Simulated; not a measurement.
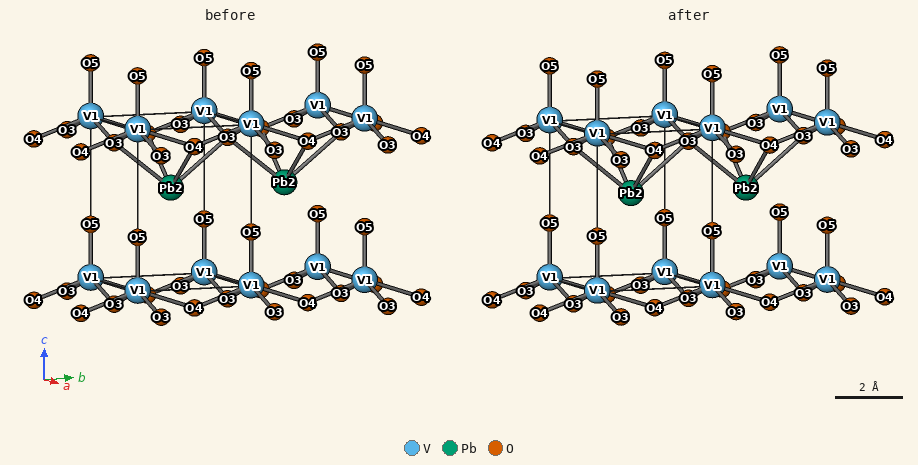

The structure of solid VPbO3 (set up in P4mm) before (left) and after (right) a relaxation, at one scale.

A ball-and-stick model of the cell of the calculation, repeated 1 × 2 × 1 with one cell outlined, seen slightly off an axis.

Case: volume × 0.94, shape and atoms relaxed.

All numbers below come from DFT PBE, scalar-relativistic, plane waves, PAW. (plane-wave cutoff 420 eV; k-point mesh 10 × 10 × 8; occupations gaussian; smearing width 0.1 eV; collinear spin; cell relaxed at fixed volume; force threshold 0.01 eV/Å; at most 30 steps)

Question: Describe what moved and what it gained.

Answer: The run was cut off at its time limit before it had confirmed the relaxation, so the last structure need not be the relaxed one. The energy falls by 16.1 meV per atom in 2 geometry steps. Largest force component: 1.5 eV/Å at the start, 0.44 eV/Å at the end. Pressure: 9.56 GPa at the start and 3.59 GPa at the end. Pb2 moves most relative to the cell: 0.089 Å along −c. Largest moves by element: Pb 0.089 Å, O 0.084 Å, V 0.008 Å. The drawn cell changes at constant volume: a = b 3.720 → 3.771 Å (+1.3 %), c 4.922 → 4.793 Å (−2.6 %). Among the contacts that change: Pb2–O3 2.360 → 2.410 Å, V1–O5 1.617 → 1.650 Å, V1–O3 1.960 → 1.982 Å. The space group stays P4mm (No. 99). Cost: 3.8 min on 1 thread of Arm Neoverse V1, with other jobs on the host, peak memory 0.57 GiB.
